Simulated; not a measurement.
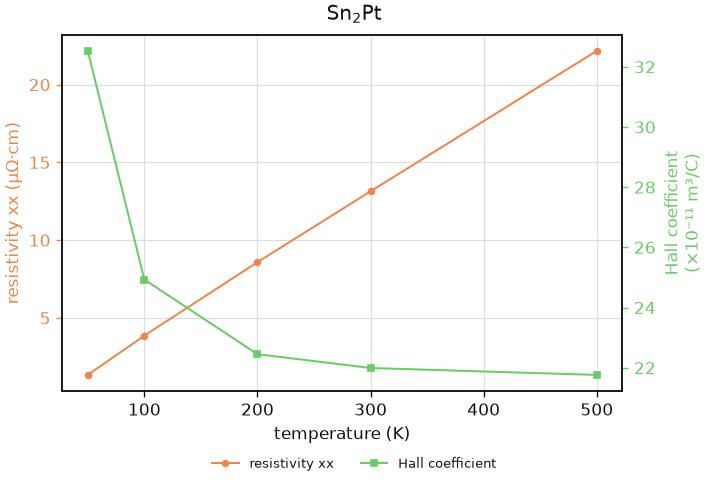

The plot gives the computed resistivity xx and Hall coefficient against temperature for Sn₂Pt, space group Fm-3m (No. 225).

Cell as given: a = 4.634 Å, b = 4.634 Å, c = 4.634 Å, α = 60.00°, β = 60.00°, γ = 60.00°; 3 atoms.

Computed with an electronic-structure code: plane-wave density functional theory, PAW datasets, Methfessel-Paxton smearing 0.2 eV: resistivity and Hall coefficient from the Boltzmann equation with scattering by harmonic phonons alone, displaced supercell. Level: PBE, no spin polarisation.

PAW set soft_2; wave cutoff 420 eV; k mesh 10×10×10; supercell (2, 2, 2); fine mesh 20×20×20.

The resistivity zz equals the resistivity xx.

Q: Read off the course of the resistivity xx.

A: It rises from 1.3 μΩ·cm at temperature 50 K to 22.2 μΩ·cm at 500 K.

Q: What does the Hall coefficient do across the range?

A: It falls from 32.53 ×10⁻¹¹ m³/C at temperature 50 K to 21.76 ×10⁻¹¹ m³/C at 500 K.

Q: What does the calculation give for the transport lambda xx?

A: 0.376.

Caveats: no spin-orbit coupling, which matters for these elements; not converged in the fine mesh; small supercell, couplings not converged in it.

The PBE phonon run behind this needed 3.1 min of wall time on 8 threads of Intel Xeon Platinum 8259CL (Skylake/Cascade Lake), with a peak memory of 6 GiB. The command was `dft run input.yaml --threads 8 --pin off --max-ram 15360MiB --backend cpu --events-out ev --progress --plain --runs-dir out`. The host was shared with other jobs. The program was a development build.
